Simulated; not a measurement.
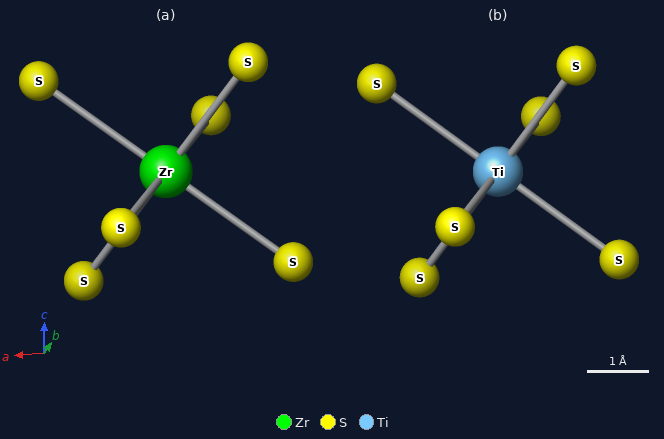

Left: perfect ZrS₂. Right: the same region with one point defect, after relaxing the atoms in a supercell of 48 sites. Style: ball-and-stick. Shown: the atoms within 3.3 Å of one point, from a free direction.

Level of theory: DFT PBE, scalar-relativistic, plane waves, PAW. Set-up: plane-wave cutoff 420 eV; k-point mesh 2 × 2 × 2; occupations gaussian; smearing width 0.01 eV; mesh shifted by (0.5, 0.5, 0.5); collinear spin. The cell is small and the k-mesh coarse, so the numbers are rough. The axes drawn are those of the host's conventional cell.

Question: What kind of defect was made?

Answer: A zirconium atom is replaced by titanium.

The charge state of the cell is 0.

Question: What does the relaxation do around it?

Answer: In the host the Zr atom has 6 S at 2.57 Å; the Ti atom ends with 6 S at 2.47 Å. Of the host's atoms, a sulfur atom moves furthest from its site, by 0.11 Å. The cell ends without a net magnetic moment. Relaxing the atoms from the host's sites lowers the energy by 0.29 eV. At a tolerance of 0.02 Å the relaxed supercell has space group C2/m.

Wall times with 48 atoms in the input, where recorded: PBE single point, 25 s; PBE relaxation, 4.4 min. They ran on 4 threads of Intel Xeon Platinum 8375C (Ice Lake). This isn't a like-for-like benchmark. The machines were shared, and the program was a development build.
